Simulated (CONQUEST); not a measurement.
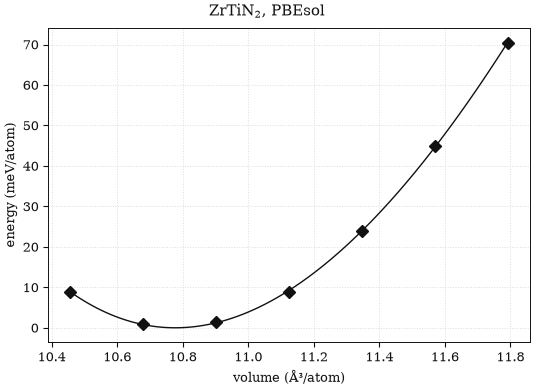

Plotted: energy against volume for ZrTiN₂, space group P4/mmm (No. 123).

Starting cell:
```cif
data_structure
_symmetry_space_group_name_H-M 'P 1'
_symmetry_Int_Tables_number 1
_cell_length_a 3.1587
_cell_length_b 3.1587
_cell_length_c 4.4597
_cell_angle_alpha 90.000
_cell_angle_beta 90.000
_cell_angle_gamma 90.000
_cell_volume 44.50
loop_
_atom_site_label
_atom_site_type_symbol
_atom_site_fract_x
_atom_site_fract_y
_atom_site_fract_z
_atom_site_occupancy
Zr1 Zr 0.00000 0.00000 0.00000 1
Ti1 Ti 0.50000 0.50000 0.50000 1
N1 N 0.50000 0.50000 0.00000 1
N2 N 0.00000 0.00000 0.50000 1
```

Computed with CONQUEST 1.3: DFT in numerical atomic orbitals with pseudopotentials, no spin polarisation; energies at scaled volumes of the given cell, shape and fractions fixed, counted from the fit's minimum, third-order Birch-Murnaghan fit. Level: PBEsol.

- k mesh: 8×8×6
- occupations: Fermi–Dirac
- smearing width: 0.05 eV
- potentials: PseudoDojo NC PBEsol
- program settings: basis DZP, grid points 36,36,48

From this curve and the settings, what does the calculation give for the pressure at the same points?

The pressure falls from 9.05 GPa at volume 10.46 Å³/atom to −20.29 GPa at 11.79 Å³/atom, and changes sign near 10.78 Å³/atom.

| volume (Å³/atom) | pressure (GPa) |
| --- | --- |
| 10.46 | 9.05 |
| 10.68 | 2.48 |
| 10.90 | −2.90 |
| 11.12 | −8.01 |
| 11.35 | −13.19 |
| 11.57 | −16.78 |
| 11.79 | −20.29 |

Limits of the calculation: the atomic fractions, and in a volume scan the shape, are frozen while scaling, which makes layered, chain and framework solids too stiff.

Time and hardware: the PBEsol equation of state behind this took 38 min on one thread of AMD EPYC 7R43 (Zen 3). The host was shared with other jobs.
